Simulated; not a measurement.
A structure file:

```
Ta As
1.0
     9.43586    0.00000    0.00000
     0.00000    3.41905    0.00000
    -3.88573    0.00000    6.80891
Ta As
4 8
Direct
  0.34300 0.50000 0.80451
  0.65700 0.50000 0.19549
  0.84300 0.00000 0.80451
  0.15700 0.00000 0.19549
  0.14044 0.00000 0.52755
  0.85956 0.00000 0.47245
  0.09455 0.50000 0.89266
  0.90545 0.50000 0.10734
  0.64044 0.50000 0.52755
  0.35956 0.50000 0.47245
  0.59455 0.00000 0.89266
  0.40545 0.00000 0.10734
```

> Say what kind of structure these coordinates give.

This is TaAs$_{2}$. Its lattice is base-centred monoclinic, its space group C2/m (No. 12). One cell contains 4 Ta, 8 As, 12 atoms in all. The coordination shell of Ta holds eight As and one Ta (2.68 to 2.75 Å to As, 3.03 Å to Ta). As takes two kinds of site: 4i with three Ta and one As (2.68 Å to Ta, 2.47 Å to As); 4i with five Ta at 2.72 to 2.75 Å. Some metal-metal contacts may not be counted. The bonds build a three-dimensional framework.

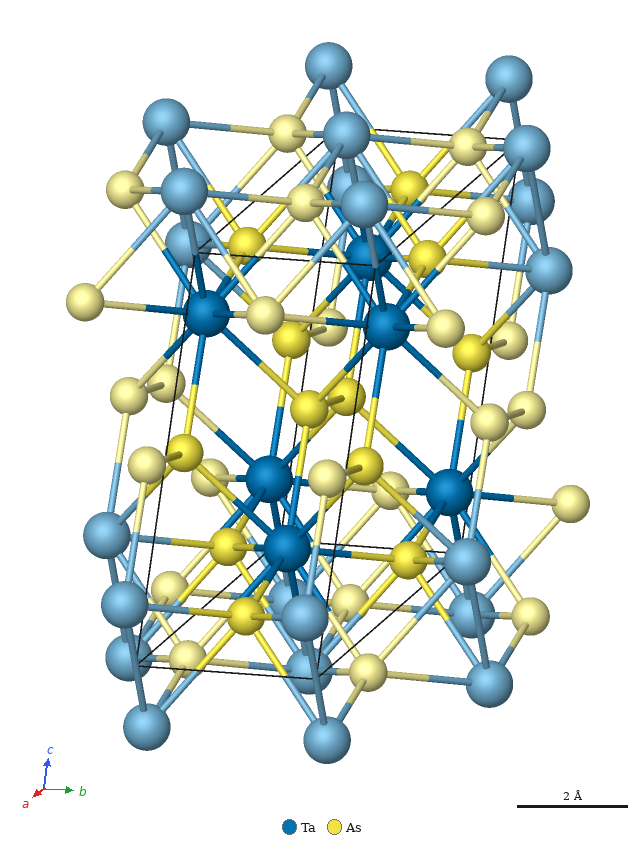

Ball-and-stick drawing of the structure, looking slightly off an axis. The conventional unit cell is outlined; an atom on or near a face, edge or corner is repeated at each equivalent position. Atoms of adjacent cells appear where they bond to atoms in the box, in fainter colours. Colours: tantalum blue, arsenic yellow.

It derives from a structure based on an entry of the Materials Project. Earlier steps of the study may have refined or changed the cell and positions. It was run through an electronic-structure code as a DFT input.

Time and hardware: a run of the PBE single point behind this (6 atoms in its input) took 33 s of wall time on one thread of AMD EPYC 9R45 (Zen 5), with a peak memory of 0.99 GiB. Command: `dft run input.yaml --threads 1 --pin off --max-ram 2560MiB --backend cpu --events-out ev --progress --plain --runs-dir out`. The host was shared with other jobs. The program was a development build.
